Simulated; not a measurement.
Here is a crystal structure:

```
W F
1.0
     5.57096    0.00000    0.00000
     0.00201    5.69519    0.00000
     2.74191    0.20579    5.22353
W F
2 8
Direct
  0.00000 0.00000 0.00000
  0.50000 0.50000 0.00000
  0.80749 0.30388 0.99617
  0.81766 0.99470 0.36288
  0.19251 0.69612 0.00383
  0.30494 0.19532 0.00137
  0.18234 0.00530 0.63712
  0.67414 0.51063 0.63940
  0.69506 0.80468 0.99863
  0.32586 0.48937 0.36060
```

Q: What crystal do these data define?

A: It has the composition WF4. One cell contains 2 W, 8 F, 10 atoms in all. W bonds to six F in a distorted octahedral arrangement at 1.88 to 2.05 Å. The contacts within bonding distance build WF4 layers parallel to (001).

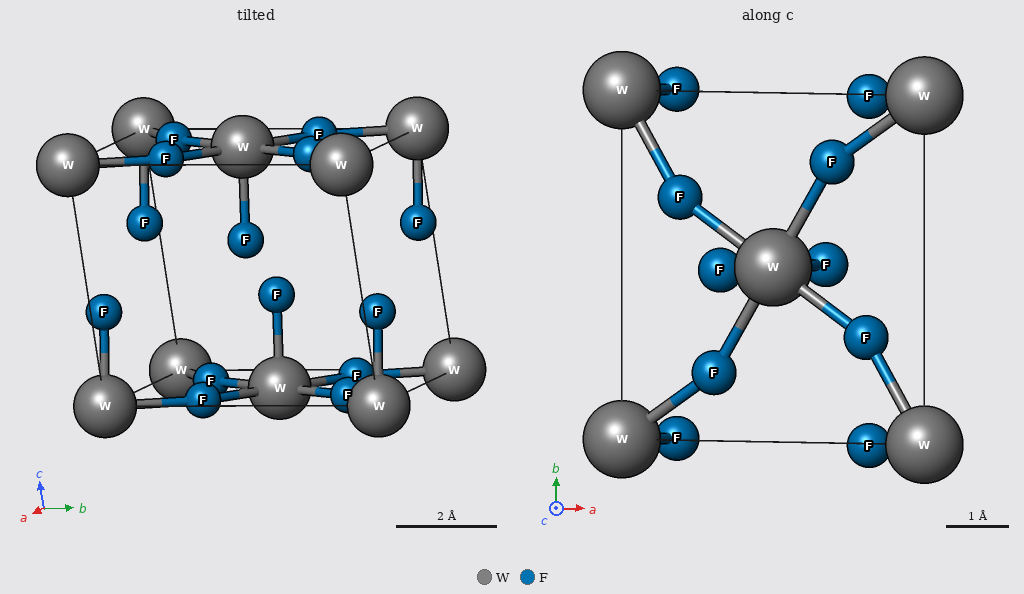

Structure drawing (ball-and-stick), viewed slightly off an axis and along the c axis. The edges of the unit cell are marked.

Starting structure: a structure listed in the Materials Project. Earlier steps of the study, as a rule a relaxation of our own, may have changed the cell and positions, so they can lie some per cent off the listed ones. It was set up as input for a calculation with the program.

Run time: the PBE cell relaxation behind this (10 atoms in its input) was stopped at its time limit after 15 min of wall time on one thread of Arm Neoverse V2, with a peak memory of 2.3 GiB. The host was shared with other jobs. The program was a development build.
